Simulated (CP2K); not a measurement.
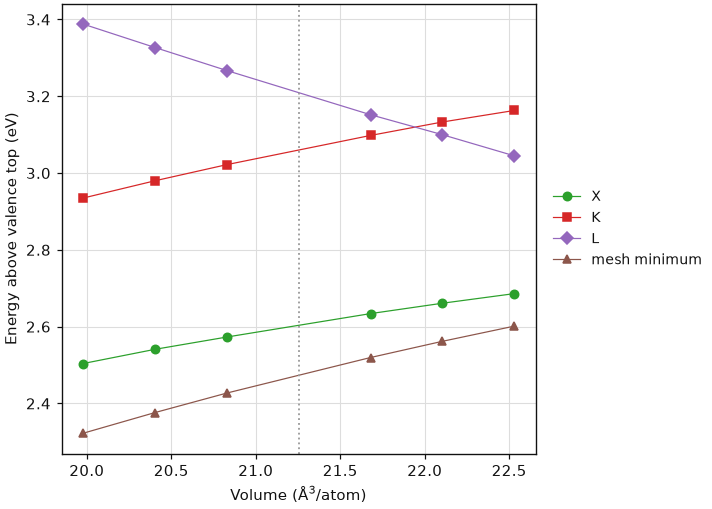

Lowest conduction level at each named k point, counted from the valence-band top at Γ, and the lowest one over the whole k mesh (the mesh minimum, which lies off these points). One run is left out (dotted line).

System: zincblende BeTe, space group F-43m, 2 atoms in the primitive cell. The cell is scaled uniformly. Method: PBE, POTENTIAL_UZH Te GTH-PBE-q6, Be GTH-PBE-q2; TZVP-MOLOPT-PBE-GTH basis, no spin polarisation, no spin-orbit coupling, 8×8×8 k mesh, Fermi-Dirac smearing of 0.05 eV (CP2K).

| volume | X (eV) | K (eV) | L (eV) | mesh minimum (eV) |
| --- | --- | --- | --- | --- |
| 19.98 Å³/atom | 2.50 | 2.94 | 3.39 | 2.32 |
| 20.40 Å³/atom | 2.54 | 2.98 | 3.33 | 2.38 |
| 20.83 Å³/atom | 2.57 | 3.02 | 3.27 | 2.43 |
| 21.68 Å³/atom | 2.63 | 3.10 | 3.15 | 2.52 |
| 22.10 Å³/atom | 2.66 | 3.13 | 3.10 | 2.56 |
| 22.53 Å³/atom | 2.69 | 3.16 | 3.04 | 2.60 |

Q: Fill in the row for 21.25 Å³/atom.

A: Fits through the other points against the logarithm of the volume give 2.60 eV at X, 3.06 eV at K, 3.21 eV at L and 2.47 eV at the mesh minimum (straight lines). The run itself gives 2.60, 3.06, 3.21 and 2.47 eV, within 0.01 eV of the estimates.

Q: What are the deformation potentials dE/d ln V?

A: Straight lines against ln V have slopes of +1.5 eV at X, +1.9 eV at K, −2.9 eV at L and +2.3 eV at the mesh minimum.

The basis of atomic orbitals isn't converged, which shifts gaps and empty levels. Spin-orbit coupling is left out, which matters for Te. LDA, GGA and most meta-GGA functionals understate gaps. Γ is left out: the lowest level there has a kink along the series, as when two levels cross.

Wall-clock times with 2 atoms in the input: PBE single point (6 runs), 19 to 22 s each; PBE band structure, 27 s. They ran on one thread of Arm Neoverse V2. Launch command of the longest: `OMP_NUM_THREADS=1 cp2k.psmp -i bete_bands.inp -o bete_bands.out`. This isn't a like-for-like benchmark. The hosts were shared with other jobs.
